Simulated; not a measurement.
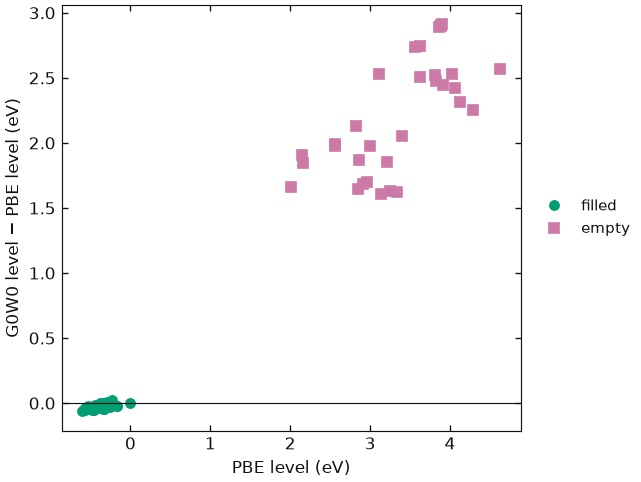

Change of each level from PBE to G0W0 against its PBE energy, both sets counted from their own valence top.

System: RbO, space group Immm, 4 atoms in the primitive cell, relaxed with r2SCAN; a = 5.08 Å, b = 5.08 Å, c = 5.08 Å, α = 131.41°, β = 107.78°, γ = 91.90°. Starting point: PBE, built-in PAW set, no spin polarisation, no spin-orbit coupling, 4×4×4 k mesh, 420 eV cutoff, fixed occupations. Many-body step: G0W0 with empty bands 263, screening cutoff 120 eV and frequency treatment contour deformation.

Q: By how much does the gap open?

A: Over the k points that were corrected, the smallest gap goes from 2.00 eV in PBE (direct at Γ) to 3.67 eV in G0W0 (direct at Γ), a change of +1.67 eV (+83 %).

Q: What are the quasiparticle weights at the band edges?

A: The quasiparticle weight (renormalisation factor) lies between 0.73 and 0.85 for the top filled and first empty levels.

Q: Is the correction a rigid shift of the empty levels?

A: Counted from the valence top, the lowest empty level moves by +1.67 eV at Γ, +1.98 eV at S and +1.64 eV at Z; over the 16 points that were corrected the shifts run from +1.61 to +2.13 eV: a spread of 0.52 eV on a mean of 1.82 eV, so one scissor shift doesn't describe this level.

| k point | PBE direct gap (eV) | G0W0 direct gap (eV) |
| --- | --- | --- |
| Γ | 2.00 | 3.67 |
| S | 2.91 | 4.90 |
| Z | 3.07 | 4.69 |

The k mesh is coarse (spacing up to 0.46 Å⁻¹), so the values aren't converged. The cell comes from a database of computed structures, and whether it is the stable form of this composition wasn't checked. Bands, cutoffs and mesh are finite, so these values aren't at the basis limit.

Run time: the run behind this (4 atoms in its input) took 3.1 min of wall time on 2 threads of Intel Xeon Platinum 8488C (Sapphire Rapids), with a peak memory of 0.74 GiB. The command was `dft run input.yaml --threads 2 --pin off --max-ram 2211MiB --backend cpu --events-out ev --progress --plain --runs-dir out`. The host was shared, so the time is rough. The program was a development build.
